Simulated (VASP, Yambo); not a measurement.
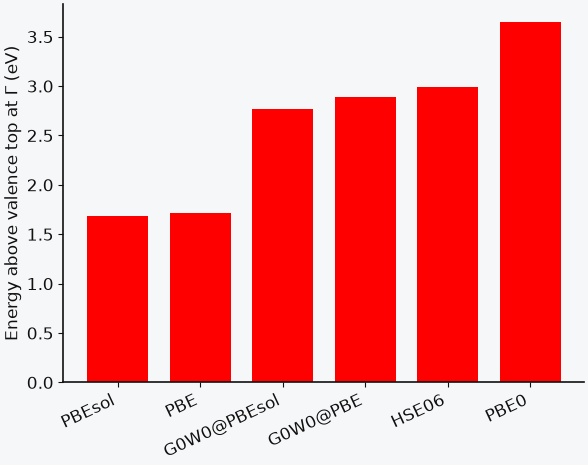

Lowest conduction level at Γ, counted from the valence-band top at Γ, by several methods on one cell of zincblende GaN, space group F-43m, 2 atoms in the primitive cell; cubic a = 4.507 Å. All runs are without spin-orbit coupling and carry no moments. The cell is at 5 GPa in PBE.

Question: How do the methods rank at Γ?

Answer: From low to high: PBEsol 1.68, PBE 1.72, G0W0@PBEsol 2.77, G0W0@PBE 2.89, HSE06 2.99, PBE0 3.65 eV. Too close to rank are G0W0@PBEsol against G0W0@PBE (different programs, potentials, cutoffs and GW settings) and G0W0@PBE against HSE06 (different potentials, meshes and cutoffs).

```
     method  program  Γ (eV)
     PBEsol     VASP    1.68
        PBE     VASP    1.72
G0W0@PBEsol    Yambo    2.77
   G0W0@PBE     VASP    2.89
      HSE06     VASP    2.99
       PBE0     VASP    3.65
```

Settings. PBEsol: VASP PAW PBE potentials, release 64 (Ga_d, N), 10×10×10 k mesh, 520 eV cutoff, Gaussian smearing of 0.02 eV (VASP 6.6.1). PBE: VASP PAW PBE potentials, release 64 (Ga_d, N), 10×10×10 k mesh, 520 eV cutoff, Gaussian smearing of 0.023 eV (VASP). G0W0@PBEsol: PBEsol, PseudoDojo 0.4 SR PBEsol stringent, 6×6×6 k mesh, 1551 eV cutoff, fixed occupations (Yambo), G0W0 with frequency dependence of W plasmon pole, bands in the response 163, bands in the self-energy 163, cutoff of the response matrix 18 Ry and cutoff of exchange and Vxc 114 Ry. G0W0@PBE: PBE, VASP PAW PBE potentials, release 64 (Ga_d_GW, N_GW), 6×6×6 k mesh, 500 eV cutoff, Gaussian smearing of 0.01 eV (VASP), G0W0 with GW iterations 1, cutoff of the response function 200 eV, frequency points 50 and empty bands 147. HSE06: VASP PAW PBE potentials, release 64 (Ga_d, N), 8×8×8 k mesh, 520 eV cutoff, Gaussian smearing of 0.02 eV (VASP). PBE0: VASP PAW PBE potentials, release 64 (Ga_d, N), 8×8×8 k mesh, 520 eV cutoff, Gaussian smearing of 0.02 eV (VASP 6.6.1).

These are six of the 34 methods that were run on this cell. Runs that lie over 0.07 eV from the median of the programs for their method weren't drawn. The runs come from different programs and meshes, which adds differences of its own. The usual form of GaN is wurtzite. PBEsol, HSE06 and PBE0: the PAW data sets were made with another functional. LDA, GGA and most meta-GGA functionals understate gaps. HSE06 and PBE0: the k mesh is thin for exact exchange. G0W0@PBEsol: the k mesh is thin for GW. G0W0@PBE: bands, screening cutoff and mesh are small and nothing is extrapolated, so the quasiparticle values aren't converged. The GW runs differ in bands or cutoffs. The GW values are at finite bands, cutoffs and mesh, short of the basis limit.

Wall times: Yambo, 77 min on one thread. Between them, the runs used 1 to 4 threads or MPI ranks of various Arm Neoverse and Intel Xeon processors. Each time covers all that its run computed. The hosts were shared, so the times are rough. The ground-state runs before Yambo's aren't counted.
